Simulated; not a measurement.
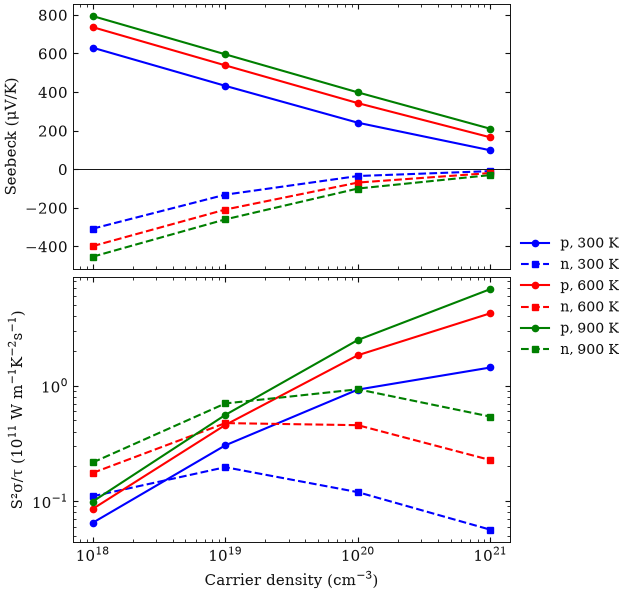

Seebeck coefficient and power factor over the relaxation time against doping (rigid bands, constant relaxation time, mean of three directions).

Structure: AlGaN₂, space group P3m1 (No. 156), 4 atoms in the cell.

DFT PBEsol, scalar-relativistic, plane waves, PAW, no spin polarisation, 12×12×6 k mesh, 420 eV cutoff, Gaussian smearing of 0.02 eV.

Question: What are the Seebeck coefficients at 300 K and 10¹⁹ cm⁻³, and what do they say about the bands?

Answer: At 300 K and 10¹⁹ cm⁻³ the Seebeck coefficient is 432 μV/K for holes and −132 μV/K for electrons; the larger size for holes shows the larger density-of-states mass of the valence band.

Question: Which case has the largest power factor over τ?

Answer: The largest power factor over τ is for p type at 10²¹ cm⁻³ and 900 K, about 6.9 × 10¹¹ W m⁻¹ K⁻² s⁻¹.

The bands are interpolated from a finite k mesh, so the values are approximate.

Run time: the PBEsol single point behind this (4 atoms in its input) took 4 min on one thread of Intel Xeon 6975P-C (Granite Rapids), with a peak memory of 1.1 GiB. The host was shared with other jobs. The program was a development build.
